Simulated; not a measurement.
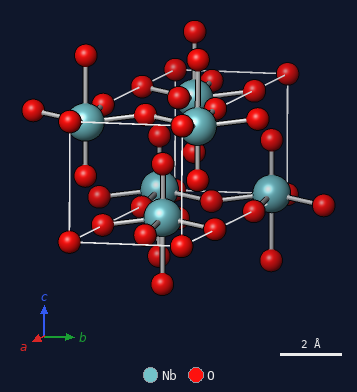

Solid Nb$_{2}$O$_{5}$ (set up in C2/m), before the relaxation. The picture is a ball-and-stick view of the conventional cell (2 times the calculation's cell), seen slightly off an axis. Lengths and directions refer to the drawn axes.

The run lets cell and atoms move.

All numbers below come from Kohn-Sham DFT of a periodic cell, PBE with D3(BJ), built-in PAW.

Input
```yaml
crystal:
  lattice:
    - [6.50374274, -1.9294121456, 0.0]
    - [6.50374274, 1.9294121456, 0.0]
    - [-0.0588419204, 0.0, 4.0181868313]
  atoms:
    - { symbol: Nb, position: [0.14652102, 0.14652102, 0.06806072] }
    - { symbol: Nb, position: [0.85347898, 0.85347898, 0.93193928] }
    - { symbol: O, position: [0.31489838, 0.31489838, 0.99456797] }
    - { symbol: O, position: [0.68510162, 0.68510162, 0.00543203] }
    - { symbol: O, position: [0.0, 0.0, 0.0] }
    - { symbol: O, position: [0.149038, 0.149038, 0.51562655] }
    - { symbol: O, position: [0.850962, 0.850962, 0.48437345] }
hamiltonian:
  xc: pbe
  pseudopotentials: { kind: paw }
  dispersion: d3bj
kpoints:
  mp_grid: { grid: [7, 7, 7] }
scf:
  occupations: { method: fermi_dirac, width: 0.05 }
output:
  forces: true
  stress: true
  eigenvalues: true
  write_density: true
  write_potential: true
  elf: true
  volumetric_format: npy
relax:
  f_tol: 0.01
  max_steps: 40
  cell: { stress_tol: 0.05 }
```

Run as
```bash
dft run input.yaml --threads 4 --pin off --max-ram 11264MiB --backend cpu --events-out ev --progress --plain --runs-dir out
```

Question: Where does the relaxation end?

Answer: The largest moves relative to the cell, 0.017 Å, are those of O atoms. Largest moves by element: O 0.017 Å, Nb 0.008 Å. The volume changes by −2.0 %, with a 13.007 → 12.937 Å (−0.5 %), b 3.859 → 3.828 Å (−0.8 %), c 4.019 → 3.992 Å (−0.7 %), β 90.8° → 90.7°. Among the contacts that change: Nb–O 1.798 → 1.782 Å, Nb–O 2.010 → 1.994 Å, Nb–O 1.921 → 1.906 Å, Nb–O 2.221 → 2.211 Å. The space group stays C2/m (No. 12). After 5 accepted moves (7 points after the start) the energy has fallen by 4.6 meV per atom. The largest force component goes from 0.53 to 0.001 eV/Å. Pressure: −4.25 GPa at the start and 0.00 GPa at the end. The SCF was repeated twice at an unchanged geometry on a basis and grid sized afresh for the cell, which shifted the energy by 0.9 meV per atom at most.

History of the run:

```json
{"step": "0", "E − E(0), meV/atom": "0.00", "largest force component, eV/Å": "0.5270", "pressure, GPa": "-4.25", "volume, Å³/atom": "14.406", "note": ""}
{"step": "1", "E − E(0), meV/atom": "-5.50", "largest force component, eV/Å": "0.0853", "pressure, GPa": "0.29", "volume, Å³/atom": "14.096", "note": ""}
{"step": "2", "E − E(0), meV/atom": "-5.48", "largest force component, eV/Å": "0.0318", "pressure, GPa": "0.00", "volume, Å³/atom": "14.124", "note": ""}
{"step": "3", "E − E(0), meV/atom": "-5.48", "largest force component, eV/Å": "0.0173", "pressure, GPa": "-0.05", "volume, Å³/atom": "14.132", "note": ""}
{"step": "4", "E − E(0), meV/atom": "-5.49", "largest force component, eV/Å": "0.0100", "pressure, GPa": "-0.01", "volume, Å³/atom": "14.131", "note": ""}
{"step": "5", "E − E(0), meV/atom": "-4.59", "largest force component, eV/Å": "0.0103", "pressure, GPa": "-0.13", "volume, Å³/atom": "14.131", "note": "same geometry, new basis"}
{"step": "6", "E − E(0), meV/atom": "-4.63", "largest force component, eV/Å": "0.0010", "pressure, GPa": "0.00", "volume, Å³/atom": "14.121", "note": ""}
{"step": "7", "E − E(0), meV/atom": "-4.59", "largest force component, eV/Å": "0.0010", "pressure, GPa": "0.00", "volume, Å³/atom": "14.121", "note": "same geometry, new basis"}
```

The PBE+D3(BJ) cell relaxation behind this (7 atoms in its input) needed 60 s of wall time on 4 threads of Arm Neoverse V1, with a peak memory of 0.61 GiB. The host was shared with other jobs. The program was a development build.
